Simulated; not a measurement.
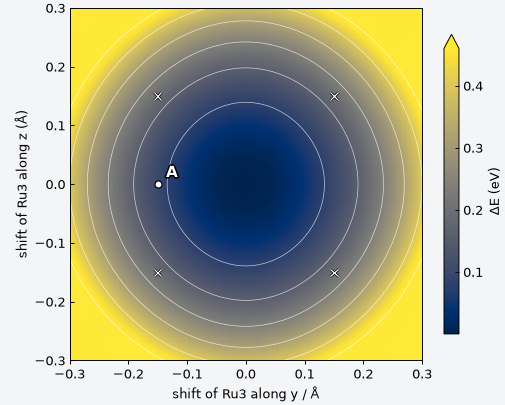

Al₂Ru (I4/mmm, No. 139; 3 atoms in the cell). Atom Ru3 is moved over a plane while all other atoms and the cell stay fixed (its periodic images move with it) (x along [1 0 0], y along [0 1 0], z along [0 0 1] of the conventional cell). Coordinates scanned: (1) shift of Ru3 along y; (2) shift of Ru3 along z. The scan uses a 5 × 5 grid; 8 points were computed and 13 follow by symmetry. At 4 points there is no value. Points are written as (first, second). All energies are given in eV per cell relative to the lowest grid point. The calculation used DFT PBEsol, scalar-relativistic, plane waves, PAW. Settings: cutoff 420 eV, k-mesh 22×22×22, gaussian smearing 0.15 eV, no spin polarisation.

In the figure: a smooth colour map with a few white contour lines, crosses at grid points without a value, one colour for all values above the top of the scale, the point A. Between grid points the surface is interpolated.

Question: Which way does the force act at A, and how strong is it?

Answer: A, at (−0.15 Å, 0.00 Å), is not a stationary point. The computed force is 1.3 eV/Å in the plane, pointing right in the picture (components 1.3 and 0.0 eV/Å).
